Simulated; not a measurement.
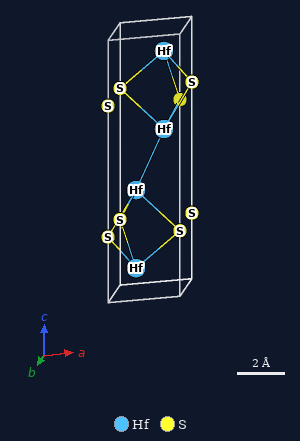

Phonons of crystalline Hf₂S, at the zone centre. Style: ball-and-stick. Shown: the cell of the calculation, from a free direction.

Method: DFT LDA, scalar-relativistic, plane waves, PAW.

Input
```yaml
crystal:
  lattice:
    - [3.312826188, 0.0, 0.0]
    - [-1.656413094, 2.8689916372, 0.0]
    - [0.0, 0.0, 11.6063249001]
  atoms:
    - { symbol: Hf, position: [0.6666666667, 0.3333333333, 0.8988305117] }
    - { symbol: Hf, position: [0.3333333333, 0.6666666667, 0.3988305117] }
    - { symbol: Hf, position: [0.6666666667, 0.3333333333, 0.6011694883] }
    - { symbol: Hf, position: [0.3333333333, 0.6666666667, 0.1011694883] }
    - { symbol: S, position: [0.0, 0.0, 0.75] }
    - { symbol: S, position: [0.0, 0.0, 0.25] }
basis:
  ecutwfc: 420
kpoints:
  mp_grid: { grid: [12, 12, 4] }
hamiltonian:
  xc: lda
scf:
  occupations: { method: fermi_dirac, width: 0.15 }
output:
  eigenvalues: true
phonons:
  method: dfpt
  eigenvectors: true
```

Run as
```bash
dft run input.yaml --threads 2 --pin off --max-ram 6144MiB --backend cpu --events-out ev --progress --plain --runs-dir out
```

The frequencies depend somewhat on the k-mesh and the smearing.

Q: Give the spectrum at this point.

A: The calculation's cell holds 6 atoms, so there are 15 optical modes, in 10 levels. The optical modes span 2E₂g + E₂u + E₁g + B₂u + 2B₁g + A₁g + E₁u + A₂u. No level is unstable.

| level | symmetry | frequency (cm⁻¹) | activity |
| --- | --- | --- | --- |
| 1 | E₂g | 73 | Raman-active |
| 2 | E₂u | 84 | silent |
| 3 | E₁g | 112 | Raman-active |
| 4 | B₂u | 118 | silent |
| 5 | B₁g | 134 | silent |
| 6 | A₁g | 153 | Raman-active |
| 7 | E₂g | 271 | Raman-active |
| 8 | E₁u | 278 | infrared-active |
| 9 | B₁g | 330 | silent |
| 10 | A₂u | 330 | infrared-active |

In this calculation the crystal has no gap, so free carriers would screen its infrared response.

The displacement patterns (one member of each degenerate set), 6 of the levels:

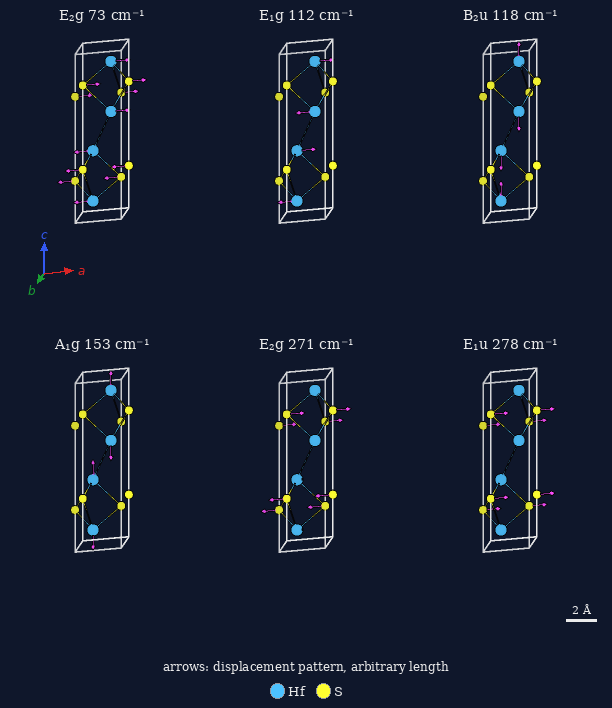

Time and hardware: a run of the LDA phonon calculation behind this took 6.4 min on 2 threads of Intel Xeon Platinum 8259CL (Skylake/Cascade Lake), with a peak memory of 3.8 GiB. The host was shared with other jobs. The program was a development build.
